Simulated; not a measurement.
## Single-point calculation, with input and output: C

C (P6₃mc, 12 atoms in the cell), computed with DFT LDA, scalar-relativistic, plane waves, PAW, PAW set soft_1, no spin polarisation.

The structure derives from a Materials Project entry. Figures and captions count atoms from 1; the log counts them from 0 in places.

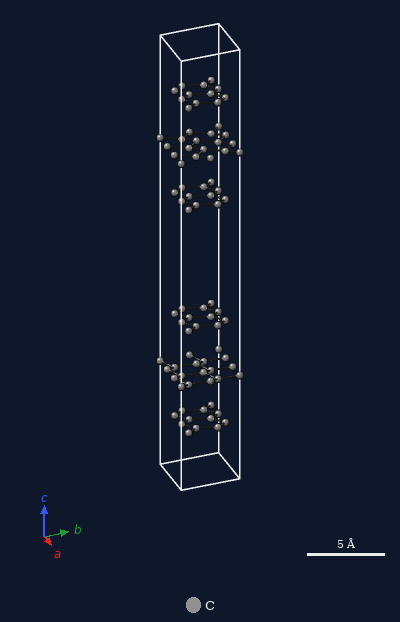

Fig. 1: The structure (ball-and-stick view of the 3 × 2 repeat of the cell, with the vacuum cut short, seen slightly off an axis). Near neighbours in the crystal (not all of them lie inside the picture): C has 3 C at 1.45 to 1.46 Å.

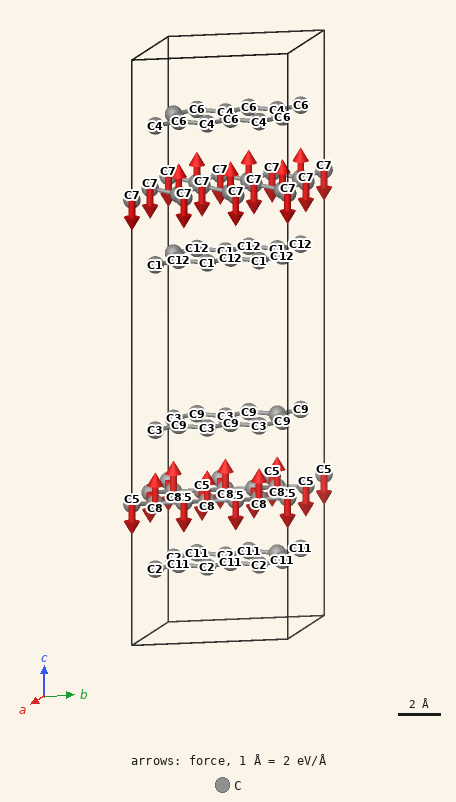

Fig. 2: Forces on the atoms as red arrows (ball-and-stick view of the 2 × 3 repeat of the cell, with the vacuum cut short, seen slightly off an axis; atoms are numbered from 1 in the order of the input); the smallest are left out. The largest act on C8, C10 (3.05 eV/Å); C5, C7 (3.03 eV/Å). The geometry is not a stationary point of this energy.

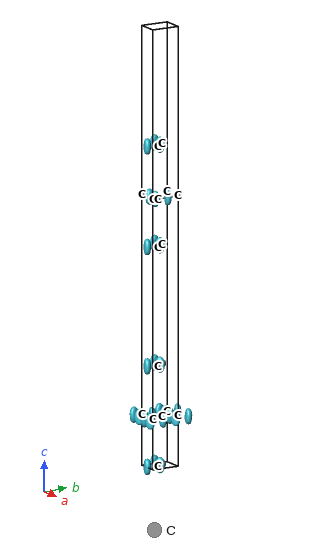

Fig. 3: Isosurface of the electron localisation function at 0.85 (cyan), seen slightly off an axis. Only the valence region is drawn (cores and ρ < 0.01 e/Å³ removed). Sticks mark near contacts. The outline is the cell set on symmetry axes. Values along some short contacts: The plotted fields are those of the smooth pseudo-waves, so they aren't physical inside the PAW spheres.

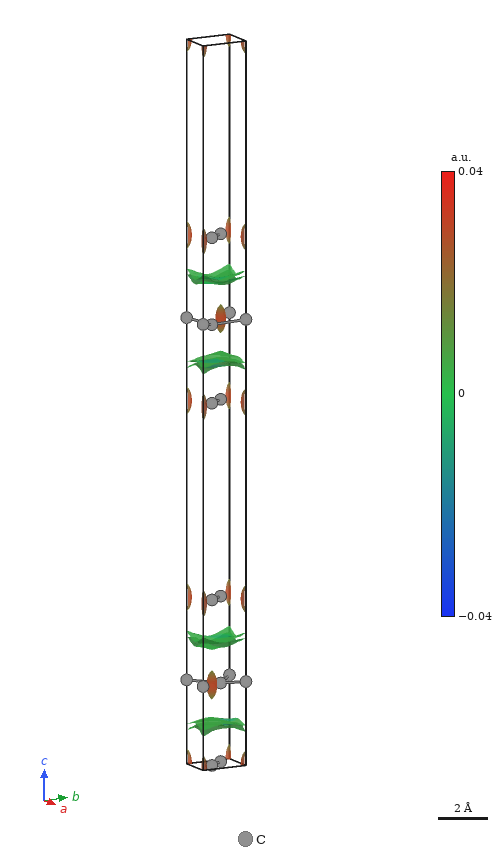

Fig. 4: Non-covalent interaction (NCI) plot: the surface where the reduced density gradient is 0.5, for densities under 0.05 a.u., coloured by sign(λ₂)ρ; seen slightly off an axis. The outline is the cell set on symmetry axes. Sheets between layers or molecules: weak, van der Waals-like contact (green) (×4)

The input that produced these results follows, with the program's output.

**Input**
```yaml
crystal:
  lattice:
    - [2.5183872601, 0.0, 0.0]
    - [-1.25919363, 2.1809873438, 0.0]
    - [0.0, 0.0, 29.966295886]
  atoms:
    - { symbol: C, position: [0.6666666667, 0.3333333333, 0.0014381788] }
    - { symbol: C, position: [0.6666666667, 0.3333333333, 0.5014563039] }
    - { symbol: C, position: [0.6666666667, 0.3333333333, 0.7298539282] }
    - { symbol: C, position: [0.6666666667, 0.3333333333, 0.2298723132] }
    - { symbol: C, position: [0.0, 0.0, 0.6156893956] }
    - { symbol: C, position: [0.3333333333, 0.6666666667, 0.2298539282] }
    - { symbol: C, position: [0.0, 0.0, 0.1156893956] }
    - { symbol: C, position: [0.6666666667, 0.3333333333, 0.6098799756] }
    - { symbol: C, position: [0.3333333333, 0.6666666667, 0.7298723132] }
    - { symbol: C, position: [0.3333333333, 0.6666666667, 0.1098799756] }
    - { symbol: C, position: [0.3333333333, 0.6666666667, 0.5014381788] }
    - { symbol: C, position: [0.3333333333, 0.6666666667, 0.0014563039] }
basis:
  ecutwfc: 520.0
kpoints:
  mp_grid: { grid: [18, 18, 2] }
hamiltonian:
  xc: lda
  pseudopotentials: { kind: paw, paw: { folder: soft_1 } }
scf:
  occupations: { method: gaussian, width: 0.15 }
output:
  forces: true
  stress: true
  eigenvalues: true
  write_density: true
  write_potential: true
  elf: true
  volumetric_format: npy
```

Command:
```bash
dft run input.yaml --threads 4 --pin off --max-ram 8192MiB --backend cpu --events-out ev --progress --plain --runs-dir out
```

**The program's output**
```
Warning: [file] the record states the generating functional pbe (its physics header spells it `PBE`), which answers neither for hamiltonian.xc's functional nor for the lda family's — results may be inconsistent (PPs are generated against a specific XC)
Engine: dft, x86_64-unknown-linux-gnu
Pseudopotentials: kind: paw
Pseudopotential: C, paw, valence charge 4, recommended cutoff 420 eV (normal), [file]
Functional definition: SPW92
  exchange = slater_x
  correlation = pw_c
Crystal: 12 atoms, lattice volume = 164.592 Å³
Basis set: ecut = 520 eV, 4479 PW (Γ)
Bands: 36, of which v1, the nominal top of the filled ones, is band 24 counted from 1 (23 counted from 0)
Symmetry: 12 space group operations
Space group: P63mc (ITA 186), of the structure as read, at distance tolerance 5.5e-5 Å
k-points: 74 of 648
Non-local potential: C, projectors of the file, l = 0: 2, l = 1: 2, l = 2: 1
PAW form: soft (Blöchl's): semilocal exchange-correlation on the pseudo side does not see the compensation charge
PAW frozen core: C, regenerated for the run's functional, and the local potential with it (the file was generated under x = pbe(κ = 0.804, μ = 0.2195149727645171), c = pbe(β = 0.06672455060314922))
PAW one-centre angular grid: C, 110 points (default); XC on 64 Gauss nodes
Initial density: superposition of atomic densities (neutral atoms: chi_scale 0, normalization atom)
Initial wavefunctions: pseudopotential atomic-orbital guess
Functional: x = slater, c = lda
SCF iter   1: F=—  HF=-2920.338095 eV  |F-HF|=—  |Δ(HF+E_count)|=         —  Δρ=9.46e-2  dr2=1.27e1  ethr=3.10e-3  ⟨swp⟩=9.7  Hψ=14528  notcnv=0  defer=23
preconditioner: auto → LDOS  [metal: Δε(μ)=0.016 eV  Ē_g=15.460 eV  σ=0.150 eV  W_gap=0.06  n_scr=20 (ndim 8)  ℏωp=20.1 eV  f_vac=0.299  D(μ)=0.37/eV (n_scr^D=6)  β→1.0]
SCF iter   2: F=—  HF=-2915.748126 eV  |F-HF|=—  |Δ(HF+E_count)|=    4.59e0  Δρ=3.69e-2  dr2=2.59e0  ethr=3.10e-3  ⟨swp⟩=4.3  Hψ=7836  notcnv=0  defer=457
SCF iter   3: F=—  HF=-2914.554230 eV  |F-HF|=—  |Δ(HF+E_count)|=    1.19e0  Δρ=5.45e-3  dr2=7.35e-2  ethr=3.10e-3  ⟨swp⟩=3.2  Hψ=5691  notcnv=0  defer=451
SCF iter   4: F=—  HF=-2914.544744 eV  |F-HF|=—  |Δ(HF+E_count)|=   9.49e-3  Δρ=4.95e-3  dr2=5.86e-2  ethr=1.53e-4  ⟨swp⟩=2.3  Hψ=4838  notcnv=0  defer=451
SCF iter   5: F=—  HF=-2914.533553 eV  |F-HF|=—  |Δ(HF+E_count)|=   1.12e-2  Δρ=1.86e-3  dr2=9.15e-3  ethr=1.22e-4  ⟨swp⟩=1.9  Hψ=2989  notcnv=0  defer=449
SCF iter   6: F=—  HF=-2914.531525 eV  |F-HF|=—  |Δ(HF+E_count)|=   2.03e-3  Δρ=4.37e-4  dr2=3.99e-4  ethr=1.91e-5  ⟨swp⟩=2.1  Hψ=3248  notcnv=0  defer=449
SCF iter   7: F=—  HF=-2914.531422 eV  |F-HF|=—  |Δ(HF+E_count)|=   1.03e-4  Δρ=9.16e-5  dr2=1.86e-5  ethr=8.31e-7  ⟨swp⟩=2.4  Hψ=3625  notcnv=0  defer=449
SCF iter   8: F=—  HF=-2914.531396 eV  |F-HF|=—  |Δ(HF+E_count)|=   2.54e-5  Δρ=1.58e-5  dr2=7.48e-7  ethr=3.88e-8  ⟨swp⟩=2.0  Hψ=3951  notcnv=0  defer=449
SCF iter   9: F=-2914.531396 eV  HF=-2914.531396 eV  |F-HF|=1.37e-8  |Δ(HF+E_count)|=   9.81e-8  Δρ=6.85e-6  dr2=4.21e-8  ethr=2.08e-10  ⟨swp⟩=43.0  Hψ=31198  notcnv=0
the search or the solves at the SCF's close seem to have found levels that the self-consistency loop had missed (the run counts 1). By its estimate they hold under 1e-12 electrons; where the run keeps them, the occupations were computed again with them
SCF 1 converged in 9 iterations: F = -2914.531396 eV  dr2 = 4.21e-8
  greatest PAW one-centre occupation: 0.654 electrons in one spin orbital (limit 2), on the C atom at site 9 (counted from 0), in its partial waves of l = 0
WARN: The output density's exchange-correlation potential varies sharply where the density is thin. Do not read a vacuum level from v_tot or v_xc, or from such a field of the output density. On a cell that repeats whose density bears no net charge and no dipole along the vacuum's axis use v_es (v_loc + v_h of the components); under efield.dipole_correction with no amplitude use v_es + v_field, which holds any external_charges[].barrier, or the levels of the report's work_function block, which leave it out; under a non-zero efield.amplitude the vacuum is tilted and has no level; on a cell that repeats and bears such a dipole with no correction it is tilted too, and efield.dipole_correction with no amplitude gives each side of its ramp a level where efield: is served; in a cell that repeats whose density bears a net charge (total_charge, or a fill off its count) it is curved and has none; of a slab under crystal.periodic whose density bears no net charge use v_es, which has a level on each side, short of where the two are joined; of another it falls or rises all the way out and has none; of a slab beside external_charges read slab_vacuum_level instead, which it has where they leave it neutral. The grid or the basis barely resolves most such structure, and the values can differ between equally converged runs; as a rule a tighter scf.convergence.dr2_threshold does not remove it. Where the density itself ripples (under the LDA too) a higher basis.ecutwfc lessens it. The files hold the spikes' plane waves up to the density's cutoff. Files: v_tot_of_output_density and the like, and their columns of v_z.tsv (output.write_potential); v_xc_of_output_density and the like, and their columns of v_comp_z.tsv (output.write_potential_components). Measured: with its Gaussian average of σ = 0.25 Å subtracted twice, the exchange-correlation potential is over 0.1 eV at 507 of the grid points where the equally averaged density (valence and model cores) is under 1e-3 e/Å³, and 0.299 eV at the most among them, at an averaged density of 6.4e-5 e/Å³. The input density's (outcome.potential() and, of a run that writes arrays, v_tot and v_xc) is over 0.1 eV, so measured, at 507 points of its own thin density, 0.299 eV at the most. See output.write_potential in the manual, Limitations
SCF converged after 9 iterations
Free energy (F): -2914.531396 eV
Harris-Foulkes:  -2914.531396 eV  (|F-HF|=1.37e-8)
Internal energy: -2914.527305 eV  (E = F + TS)
E sigma→0 (E₀):  -2914.529351 eV
Entropy (-TS):   -0.004091 eV (-0.341 meV/atom)
Fermi energy:    2.632045 eV
--- Per-component energies (eV) ---
  E_band       = -293.554690
  E_kinetic    = 1035.995807
  E_local      = -7435.593734  (includes V_loc(G=0)·N_el)
  E_nonlocal   = 290.039463
  E_hartree    = 3298.879886
  E_xc         = -550.730607
  E_vxc        = -680.620900  (∫ρ·V_xc dr)
  E_paw        = -1108.839400  (= ΣΔE_a)
  E_vpaw       = -101.134118  (= ΣTr[D̂ρ^β])
  E_aug_tail   = 0.000002  (compensation charges beyond the density's cutoff)
  E_ewald      = 1554.967287
  E_core_change = 0.753990  (= ΣΔE_core)
  E_smearing   = -0.004091  (= −TS)
  E_closure    = 0.000000  (closes the sum)
  Σ components = -2914.531396   (vs F -2914.531396, Δ=0.00e0)
--- Forces (eV/Å), atoms counted from 1 ---
  atom   1  C     -0.00000000    -0.00000000    -0.00767575
  atom   2  C     -0.00000000    -0.00000000     0.01936720
  atom   3  C     -0.00000000    -0.00000000    -0.00814106
  atom   4  C     -0.00000000    -0.00000000    -0.02378824
  atom   5  C     -0.00000000    -0.00000000    -3.02961813
  atom   6  C      0.00000000     0.00000000    -0.00814106
  atom   7  C     -0.00000000     0.00000000    -3.02961813
  atom   8  C      0.00000000     0.00000000     3.04991850
  atom   9  C      0.00000000     0.00000000    -0.02378824
  atom  10  C      0.00000000    -0.00000000     3.04991850
  atom  11  C      0.00000000     0.00000000    -0.00767575
  atom  12  C      0.00000000     0.00000000     0.01936720
  max |Σ_I F_I| component: 1.25e-4 eV/Å
--- Stress (GPa, compression-positive) ---
      -22.617621      -0.000000      -0.000000
       -0.000000     -22.617621      -0.000000
       -0.000000      -0.000000      -1.325497
  P = ⅓ Tr σ = -15.5202 GPa (-155.202 kbar)
--- Band table (eV; the first three rows and the last of 74) ---
  k-point 0: bands = ["-16.2195", "-16.2195", "-16.1453", "-16.1453", "-15.9654", "-15.9654", "-5.2000", "-5.1999", "-4.5901", "-4.5898", "-3.8092", "-3.8089", "-0.4067", "-0.4067", "-0.4067", "-0.4067", "-0.3744", "-0.3744", "-0.3744", "-0.3744", "-0.0896", "-0.0896", "-0.0896", "-0.0896", "6.0788", "6.3753", "6.5149", "7.3181", "7.6148", "8.5166", "9.8811", "10.5091", "10.5091", "10.5091", "10.5091", "10.5377"]
  k-point 1: bands = ["-16.2195", "-16.2195", "-16.1453", "-16.1453", "-15.9654", "-15.9654", "-5.2000", "-5.2000", "-4.5899", "-4.5899", "-3.8090", "-3.8090", "-0.4067", "-0.4067", "-0.4067", "-0.4067", "-0.3744", "-0.3744", "-0.3744", "-0.3744", "-0.0896", "-0.0896", "-0.0896", "-0.0896", "6.1683", "6.1683", "6.8801", "6.8801", "8.1240", "8.1240", "10.3456", "10.3456", "10.5091", "10.5091", "10.5091", "10.5091"]
  k-point 2: bands = ["-16.1492", "-16.1492", "-16.0754", "-16.0754", "-15.8957", "-15.8957", "-5.1157", "-5.1156", "-4.5070", "-4.5066", "-3.7294", "-3.7291", "-0.6908", "-0.6908", "-0.6583", "-0.6583", "-0.5531", "-0.5531", "-0.5207", "-0.5207", "-0.3789", "-0.3789", "-0.2364", "-0.2364", "6.1690", "6.4694", "6.5977", "7.4087", "7.6892", "8.5889", "9.9573", "10.5361", "10.5419", "10.5593", "10.5727", "10.6067"]
  k-point 73: bands = ["-9.5888", "-9.5888", "-9.5660", "-9.5660", "-9.5401", "-9.5401", "-9.5332", "-9.5332", "-9.3867", "-9.3867", "-9.3683", "-9.3683", "-7.5009", "-7.5009", "-7.4685", "-7.4685", "-7.2231", "-7.2231", "2.1294", "2.1294", "2.6063", "2.6063", "2.6153", "2.6153", "2.6473", "2.6473", "2.6593", "2.6593", "3.1300", "3.1300", "12.4860", "12.4860", "12.6177", "12.6177", "13.1191", "13.1191"]
```

**Key numbers**

```tsv
quantity	value
outcome	converged
space group (tolerance 0.01 Å)	P6₃mc (186)
electrons treated	48
free energy	−2914.5314 eV
Fermi energy	2.632 eV
gap on the k-point mesh	0.03 eV
pressure	−15.52 GPa
largest force (length of the vector)	3.050 eV/Å
hardware	4 threads of AMD EPYC (Zen 3), 32 GiB of memory available, shared host
wall time	23 s (CPU time 88 s)
peak memory	0.78 GiB
```

**Notes**

The program warns: the PAW datasets were made with another functional; the exchange-correlation potential is rough where the density is thin.
